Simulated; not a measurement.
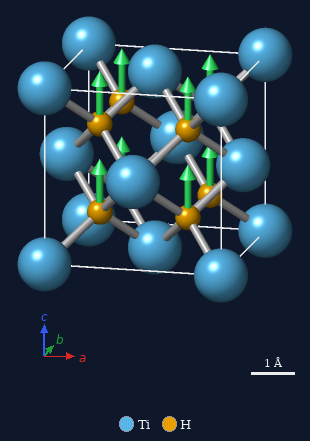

Normal modes of a crystal of TiH₂ relaxed at 10 GPa, space group Fm-3m (No. 225), at the zone centre. The optical levels lie at 1275 (×3), 1417 (×3) cm⁻¹. One mode is drawn. The green arrows are the displacements of the atoms (eigenvector over the root of the mass), of arbitrary overall length and sign. The picture is a ball-and-stick view of the conventional cell (4 times the calculation's cell), seen slightly off an axis. Lengths and directions refer to the drawn axes.

Method: DFT LDA, scalar-relativistic, plane waves, PAW. Settings: plane-wave cutoff 420 eV; k-point mesh 20 × 20 × 20; occupations fermi dirac; smearing width 0.15 eV; target pressure 10 GPa; no spin polarisation.

The frequencies depend somewhat on the k-mesh and the smearing.

> Which of these frequencies is the drawn mode's?

The level at 1275 cm⁻¹. This is the T₁u mode (triply degenerate; one member of the set is drawn), the lowest optical level, infrared-active by symmetry. The Ti atoms hardly move; the H sublattice moves as a whole against them, along c; the kinetic energy is shared as H 96 %, Ti 4 %. In this calculation the crystal has no gap, so free carriers would screen its infrared response.

Time and hardware: the LDA phonon run behind this needed 93 s of wall time on one thread of Arm Neoverse V2, with a peak memory of 1 GiB. The command was `dft run input.yaml --threads 1 --pin off --max-ram 3072MiB --backend cpu --events-out ev --progress --plain --runs-dir out`. The host was shared, and the program was a development build.
